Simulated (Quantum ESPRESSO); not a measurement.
## In: 7 runs along one coordinate

System: In (P6₃/mmc, 2 atoms in the cell).
Method: Kohn-Sham DFT of a periodic cell, PBE, SSSP 1.3 efficiency PBE, no spin polarisation (Quantum ESPRESSO 7.5).

The 7 runs differ only in the geometry, by an even scaling of the cell at fixed fractional positions. The structure derives from a Materials Project entry.

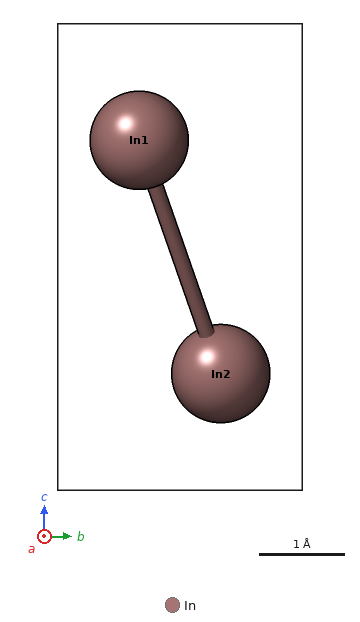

Figure 1. The structure of run 4 (ball-and-stick view of the cell of the calculation, along the a axis; atoms are numbered from 1 in the order of the input).

## The input of run 4
```
&CONTROL
  calculation = 'scf'
  prefix = 'pwscf'
  outdir = './tmp'
  pseudo_dir = './pseudo'
  tprnfor = .true.
  tstress = .true.
  disk_io = 'low'
/
&SYSTEM
  ibrav = 0
  nat = 2
  ntyp = 1
  ecutwfc = 55
  ecutrho = 440
  nbnd = 20
  occupations = 'smearing'
  smearing = 'fd'
  degauss = 0.00367493
/
&ELECTRONS
  conv_thr = 4d-10
  electron_maxstep = 120
  mixing_beta = 0.5
/
ATOMIC_SPECIES
In   114.8180 In.pbe-dn-rrkjus_psl.0.2.2.UPF
CELL_PARAMETERS angstrom
   3.3354847820    0.0000000000    0.0000000000
  -1.6677423910    2.8886145552    0.0000000000
   0.0000000000    0.0000000000    5.5091429200
ATOMIC_POSITIONS crystal
In     0.6666666667    0.3333333333    0.7500000000
In     0.3333333333    0.6666666667    0.2500000000
K_POINTS automatic
9 9 5 0 0 0
```

## File pp_density.in of run 4
```
&INPUTPP
  prefix = 'pwscf'
  outdir = './tmp'
  filplot = 'density.dat'
  plot_num = 0
/
&PLOT
  nfile = 1
  filepp(1) = 'density.dat'
  iflag = 3
  output_format = 6
  fileout = 'density.cube'
/
```

## File pp_potential.in of run 4
```
&INPUTPP
  prefix = 'pwscf'
  outdir = './tmp'
  filplot = 'potential.dat'
  plot_num = 11
/
&PLOT
  nfile = 1
  filepp(1) = 'potential.dat'
  iflag = 3
  output_format = 6
  fileout = 'potential.cube'
/
```

Command:
```bash
OMP_NUM_THREADS=1 pw.x -in pw.in > pw.out
OMP_NUM_THREADS=1 pp.x -in pp_density.in > pp_density.out
OMP_NUM_THREADS=1 pp.x -in pp_potential.in > pp_potential.out
```

Run 6 has the same physical settings and fractional positions; its lattice vectors (Å) are:
```
   3.379378    0.000000    0.000000
  -1.689689    2.926627    0.000000
   0.000000    0.000000    5.581640
```

## Results, with one run withheld

```tsv
run	volume per atom (Å³)	free energy per atom, from the lowest run given (meV)	pressure (GPa)
1	24.948	33.37	4.47
2	25.478	20.30	3.32
3	26.009	10.79	2.32
4	26.540	4.40	1.44
5	27.071	0.73	0.68
6	27.602	?	?
7	28.133	0.00	−0.53
```

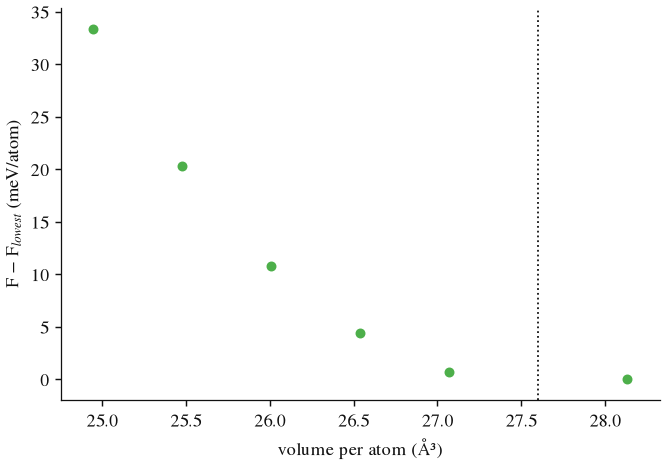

Figure 2. Free energy per atom of the runs given; the dotted line marks run 6.

What should run 6 give?

A cubic polynomial in V^(−2/3) (the Birch–Murnaghan form), fitted to the 6 runs given, misses them by at most 0.01 meV per atom. With x = V^(−2/3) − 0.11299 Å⁻², it reads F = 6.5964 + 3994.3 x + 5.7369e+05 x² + 6.6057e+06 x³ (meV per atom). At run 6 it gives −0.64 meV per atom, and the run itself gives −0.63. The slope of the fit gives a pressure −dF/dV of 0.09 GPa there, and the run prints 0.04 GPa. The two needn't agree exactly: the fit is approximate, and the printed stress is taken on a finite basis. The fit has its minimum at 27.685 Å³ per atom, where V d²F/dV² gives 30.7 GPa. Cell shape and fractional positions are held, so this is the stiffness under even scaling; the relaxed bulk modulus wasn't computed.

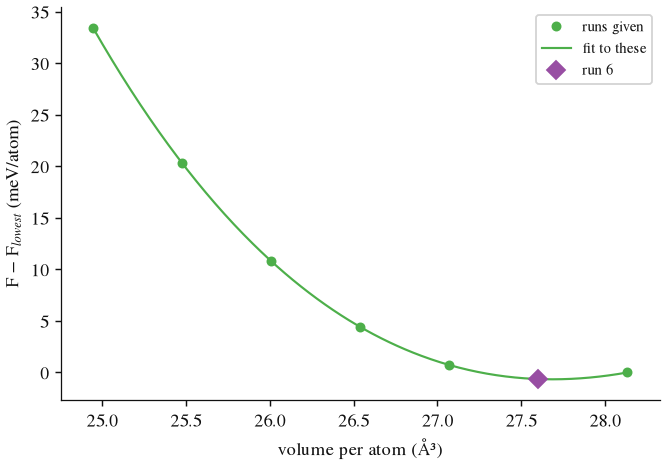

Figure 3. The fit and the withheld run.

## Some lines of the output (run 6)
```
[...]
     total energy              =    -289.68072472 Ry
     total energy              =    -289.68221920 Ry
     total energy              =    -289.68242861 Ry
     total energy              =    -289.68243540 Ry
     total energy              =    -289.68244637 Ry
     total energy              =    -289.68244767 Ry
     total energy              =    -289.68244777 Ry
     total energy              =    -289.68244780 Ry
     total energy              =    -289.68244781 Ry
     the Fermi energy is     9.3744 ev
!    total energy              =    -289.68244781 Ry
     The total energy is F=E-TS. E is the sum of the following terms:
     Computing stress (Cartesian axis) and pressure
          total   stress  (Ry/bohr**3)                   (kbar)     P=        0.42
```

Run times: 7 timed runs behind this (PBE single point; inputs of 2 atoms) took 37 to 42 s of wall time each (median 39 s), on one thread of Arm Neoverse V1. The hosts were shared with other jobs.
